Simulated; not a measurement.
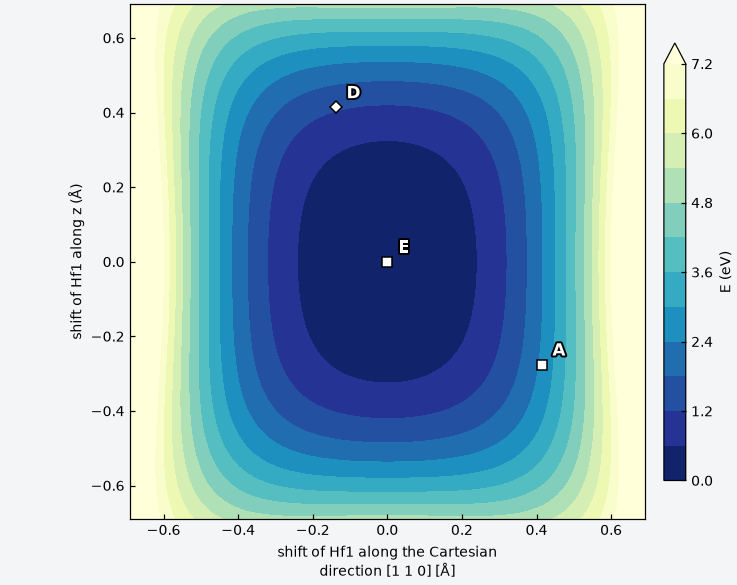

HfO₂ (P4_2/mnm, No. 136; 6 atoms in the cell). 
- One atom moved over a plane, all else fixed (x along [1 0 0], y along [0 1 0], z along [0 0 1] of the conventional cell).
- Coordinates scanned: (1) shift of Hf1 along the Cartesian direction [1 1 0]; (2) shift of Hf1 along z.
- Nothing is relaxed (all other atoms fixed).
- The scan uses an 11 × 11 grid; 36 points were computed and 85 follow by symmetry.
- Points are written as (first, second).
- All energies are given in eV per cell relative to the lowest grid point.
- Level of theory: DFT PBEsol, scalar-relativistic, plane waves, PAW. Settings: cutoff 420 eV, k-mesh 6×6×8 in the order of the run's cell vectors, gaussian smearing 0.05 eV, no spin polarisation.

Drawn: filled contours, one colour for all values above the top of the scale, lettered points. Between grid points the surface is interpolated.

> Rank the lettered points by energy, lowest first.

E (0.0 eV), D (1.3 eV), A (2.5 eV).

> What kind of point is each of A, D, E: minimum, saddle, maximum or slope?

A: on a slope; D: on a slope; E: minimum. (In these two coordinates alone; a stationary point may lie a little off the grid point.)

> Which space group has the cell at each letter?

A: Cm; D: Cm; E: P4_2/mnm.

PAW datasets: the set soft_1.

Timing: the run behind this (6 atoms in its input) needed 8.3 min (wall time) on 2 threads of Intel Xeon Platinum 8488C (Sapphire Rapids). The command was `dft run input.yaml --threads 2 --pin off --max-ram 4096MiB --backend cpu --events-out ev --progress --plain --runs-dir out`. The host was shared, so the time is rough. The program was a development build.
